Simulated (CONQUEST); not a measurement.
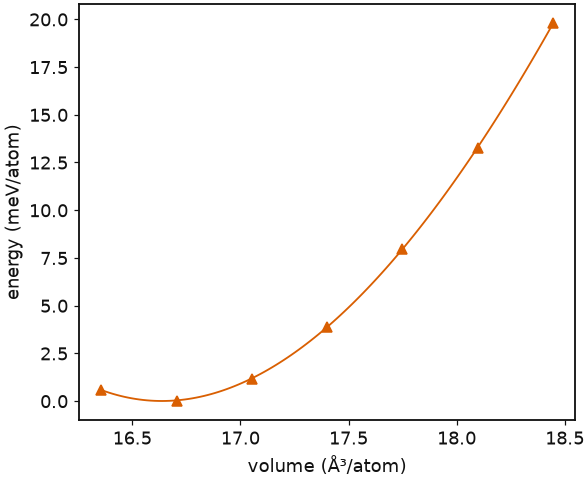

Plotted: energy against volume for BaH₂, space group P6_3/mmc (No. 194).

Structure:
```yaml
crystal:
  lattice:
    - [4.46203, 0.00000, 0.00000]
    - [0.00000, 6.05529, 0.00000]
    - [0.00000, 0.00000, 7.72845]
  atoms:
    - { symbol: Ba, position: [0.00000, 0.25000, 0.66667] }
    - { symbol: Ba, position: [0.50000, 0.25000, 0.16667] }
    - { symbol: Ba, position: [0.00000, 0.75000, 0.33333] }
    - { symbol: Ba, position: [0.50000, 0.75000, 0.83333] }
    - { symbol: H, position: [0.00000, 0.00000, 0.00000] }
    - { symbol: H, position: [0.50000, 0.00000, 0.50000] }
    - { symbol: H, position: [0.00000, 0.50000, 0.00000] }
    - { symbol: H, position: [0.50000, 0.50000, 0.50000] }
    - { symbol: H, position: [0.00000, 0.25000, 0.33333] }
    - { symbol: H, position: [0.50000, 0.25000, 0.83333] }
    - { symbol: H, position: [0.00000, 0.75000, 0.66667] }
    - { symbol: H, position: [0.50000, 0.75000, 0.16667] }
```

Method: DFT in numerical atomic orbitals with pseudopotentials, no spin polarisation; energies at scaled volumes of the given cell, shape and fractions fixed, counted from the fit's minimum, third-order Birch-Murnaghan fit (CONQUEST 1.3). Level: PBEsol.

k mesh 6×5×4; occupations Fermi–Dirac; smearing width 0.05 eV; potentials PseudoDojo NC PBEsol; program settings basis DZP, grid points 48,60,80.

**What equilibrium volume and bulk modulus follow from the curve?**

A third-order Birch–Murnaghan fit gives V0 = 16.64 Å³/atom, B0 = 38 GPa and B′ = 3.8.

Limits of the calculation: shape and atomic fractions are frozen while scaling, which makes layered, chain and framework solids too stiff.

The computed values:

```
volume (Å³/atom)  energy (meV/atom)
           16.36               0.58
           16.71               0.02
           17.05               1.18
           17.40               3.89
           17.75               7.98
           18.10              13.26
           18.45              19.79
```

Cost: the PBEsol equation of state behind this took 12 min (wall time) on one thread of Intel Xeon 6975P-C (Granite Rapids). The host was shared with other jobs, which can slow a run.
